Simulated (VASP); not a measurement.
**What a change does: geometry relaxation on HfO₂**

System: HfO₂ (P2₁/c, 12 atoms in the cell).
Method of the first run: Kohn-Sham DFT of a periodic cell, revPBE, VASP PAW PBE potentials, recommended, no spin polarisation (VASP 6.6.1).

The structure derives from an entry of the Crystallography Open Database. 

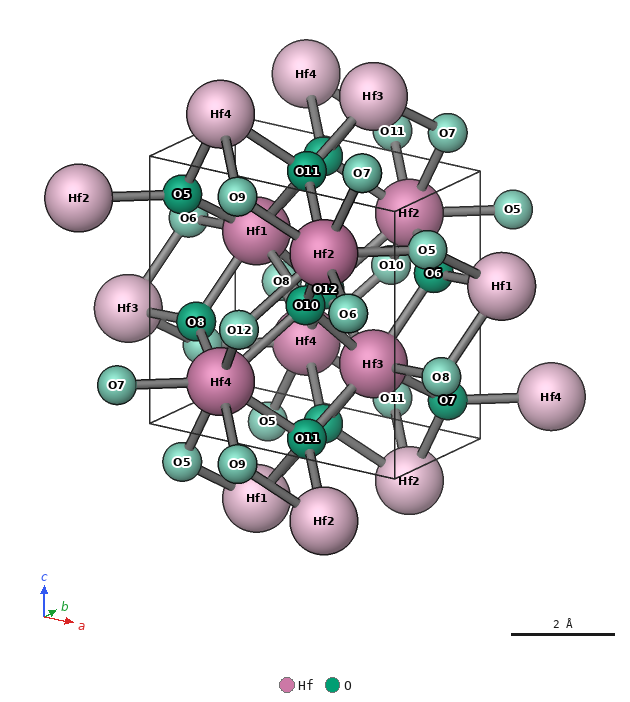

The structure as given in the input (ball-and-stick view of the cell of the calculation, seen slightly off an axis; neighbours outside the cell are drawn fainter; atoms are numbered from 1 in the order of the input). Near neighbours in the crystal (not all of them lie inside the picture): Hf has 7 O at 2.03 to 2.25 Å; O has 3 Hf at 2.03 to 2.12 Å; O has 4 Hf at 2.14 to 2.25 Å.

## INCAR, the first run
```
  PREC = Accurate
  ENCUT = 600
  EDIFF = 1E-6
  ISMEAR = -1
  SIGMA = 0.05
  LREAL = False
  LASPH = True
  NELM = 60
  ALGO = Normal
  ISIF = 3
  LWAVE = False
  LCHARG = False
  GGA = RE
  IBRION = 2
  NSW = 60
  EDIFFG = -0.02
```

## KPOINTS, the first run
```
regular mesh
0
Gamma
  5 5 5
```

## POSCAR, the first run
```
HfO2
1.0
    5.1180000000      0.0000000000      0.0000000000
    0.0000000000      5.1857000000      0.0000000000
   -0.8586630598      0.0000000000      5.2138671406
Hf O
4 8
Direct
    0.2755000000      0.4603000000      0.7080000000
    0.7245000000      0.9603000000      0.7920000000
    0.7245000000      0.5397000000      0.2920000000
    0.2755000000      0.0397000000      0.2080000000
    0.0742000000      0.1684000000      0.8467000000
    0.9258000000      0.6684000000      0.6533000000
    0.9258000000      0.8316000000      0.1533000000
    0.0742000000      0.3316000000      0.3467000000
    0.4487000000      0.7419000000      0.9801000000
    0.5513000000      0.2419000000      0.5199000000
    0.5513000000      0.2581000000      0.0199000000
    0.4487000000      0.7581000000      0.4801000000
```

Launched with:
```bash
cat potpaw_PBE.64/Hf_pv/POTCAR potpaw_PBE.64/O/POTCAR > POTCAR
mpirun -np 1 vasp_std > vasp.out
```

Hardware: 1 thread of Intel Xeon (Granite Rapids), 64 GiB of memory available, shared host.

## OSZICAR and lines of OUTCAR (the first run)
```
N       E                     dE             d eps       ncg     rms          rms(c)
DAV:   1     0.643832505342E+03    0.64383E+03   -0.55223E+04  4056   0.189E+03
DAV:   2    -0.997018913806E+02   -0.74353E+03   -0.72672E+03  5180   0.456E+02
DAV:   3    -0.138558301701E+03   -0.38856E+02   -0.38753E+02  4660   0.952E+01
DAV:   4    -0.139125958363E+03   -0.56766E+00   -0.56654E+00  4968   0.125E+01
DAV:   5    -0.139135980444E+03   -0.10022E-01   -0.10012E-01  4856   0.155E+00    0.107E+02
DAV:   6    -0.117612788569E+03    0.21523E+02   -0.11956E+02  4532   0.452E+01    0.911E+01
DAV:   7    -0.117507406940E+03    0.10538E+00   -0.57288E+00  4984   0.121E+01    0.542E+01
[...]
DAV:   6    -0.117607574371E+03    0.44378E-07   -0.56371E-06  4632   0.124E-02
  21 F= -.11760757E+03 E0= -.11760757E+03  d E =-.961460E-03
       N       E                     dE             d eps       ncg     rms          rms(c)
DAV:   1    -0.117607658785E+03   -0.84370E-04   -0.34464E-01  4056   0.283E+00    0.319E-01
DAV:   2    -0.117607903434E+03   -0.24465E-03   -0.68552E-03  4376   0.394E-01    0.103E-01
DAV:   3    -0.117607821459E+03    0.81975E-04   -0.21704E-04  5160   0.734E-02    0.558E-02
DAV:   4    -0.117607797864E+03    0.23595E-04   -0.83149E-05  4808   0.483E-02    0.371E-02
DAV:   5    -0.117607797335E+03    0.52934E-06   -0.10568E-05  4916   0.171E-02    0.273E-02
DAV:   6    -0.117607796479E+03    0.85584E-06   -0.58036E-07  2528   0.492E-03
  22 F= -.11760780E+03 E0= -.11760780E+03  d E =-.222108E-03
[... from OUTCAR:]
  free energy    TOTEN  =      -117.60779648 eV
  energy without entropy =     -117.60779648  energy(sigma->0) =     -117.60779648
 E-fermi :   4.0833     XC(G=0): -11.1182     alpha+bet :-11.7210
  free  energy   TOTEN  =      -117.6077964788 eV
  energy  without entropy=     -117.6077964788  energy(sigma->0) =     -117.60779648
```

For the second run the input was changed thus:
```diff
-  NELM = 60
-  ALGO = Normal
+  NELM = 100
+  ALGO = Fast
-  GGA = RE
+  GGA = B5
+  ALDAX = 1.0
+  AGGAX = 1.0
+  AGGAC = 1.0
+  ALDAC = 0.0
-regular mesh
+Automatic mesh
```

Predict how the results change.

The total energies belong to different methods, so their difference says nothing on which is more stable or more accurate. The volume per atom goes from 11.85 to 12.04 Å³. The SCF takes 200 iterations over all geometry steps against 160.

## OSZICAR and lines of OUTCAR (the second run)
```
N       E                     dE             d eps       ncg     rms          rms(c)
DAV:   1     0.647705207095E+03    0.64771E+03   -0.55383E+04  4056   0.189E+03
DAV:   2    -0.102372891345E+03   -0.75008E+03   -0.73314E+03  5172   0.457E+02
DAV:   3    -0.141665612752E+03   -0.39293E+02   -0.39191E+02  4628   0.958E+01
DAV:   4    -0.142246493297E+03   -0.58088E+00   -0.57981E+00  4992   0.127E+01
DAV:   5    -0.142256945522E+03   -0.10452E-01   -0.10443E-01  4844   0.159E+00    0.103E+02
RMM:   6    -0.115793392390E+03    0.26464E+02   -0.12510E+02  4056   0.398E+01    0.819E+01
RMM:   7    -0.116809900663E+03   -0.10165E+01   -0.21257E+01  4229   0.151E+01    0.539E+01
[...]
RMM:   5    -0.116957639445E+03   -0.77239E-05   -0.77844E-05  4847   0.290E-02    0.353E-02
RMM:   6    -0.116957639921E+03   -0.47573E-06   -0.55043E-06  3013   0.992E-03
  25 F= -.11695764E+03 E0= -.11695764E+03  d E =-.108342E-02
       N       E                     dE             d eps       ncg     rms          rms(c)
DAV:   1    -0.116957557800E+03    0.81645E-04   -0.82442E-02  4320   0.139E+00    0.106E-01
RMM:   2    -0.116957665953E+03   -0.10815E-03   -0.13239E-03  4056   0.187E-01    0.534E-02
RMM:   3    -0.116957663116E+03    0.28368E-05   -0.13221E-04  4122   0.570E-02    0.191E-02
RMM:   4    -0.116957664944E+03   -0.18281E-05   -0.40009E-05  4256   0.227E-02    0.959E-03
RMM:   5    -0.116957665485E+03   -0.54083E-06   -0.58890E-06  3072   0.831E-03
  26 F= -.11695767E+03 E0= -.11695767E+03  d E =-.110898E-02
[... from OUTCAR:]
  free energy    TOTEN  =      -116.95766549 eV
  energy without entropy =     -116.95766549  energy(sigma->0) =     -116.95766549
 E-fermi :   4.2408     XC(G=0): -10.6884     alpha+bet :-11.5332
  free  energy   TOTEN  =      -116.9576654853 eV
  energy  without entropy=     -116.9576654852  energy(sigma->0) =     -116.95766549
```

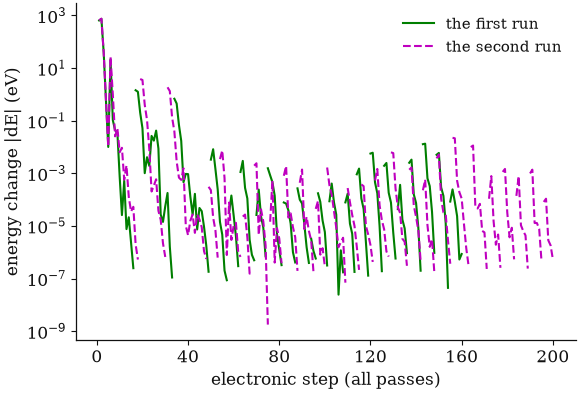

Convergence of the two runs: energy change |dE| against the electronic step. A break in a curve parts two SCF passes. The first run takes 160 steps in all, and the second run takes 200.

## The two runs side by side

| quantity | the first run | the second run |
| --- | --- | --- |
| outcome | converged | converged |
| free energy per atom (eV) | −9.8006 | −9.7465 |
| gap on the mesh (eV) | 4.13 | 4.10 |
| pressure (GPa) | −0.04 | −0.18 |
| volume per atom (Å³) | 11.85 | 12.04 |
| largest force (eV/Å) | 0.017 | 0.019 |
| SCF iterations | 160 | 200 |
| irreducible k-points | 39 | 39 |

For both runs: Spin–orbit coupling is left out, which matters for Hf.

Time and hardware: of two timed runs behind this (inputs of 12 atoms), the shorter took 37 min of wall time and the longer 49 min, on one MPI rank of Intel Xeon 6975P-C (Granite Rapids). Among them: revPBE cell relaxation, 37 min. The machines were shared, so the times are rough.
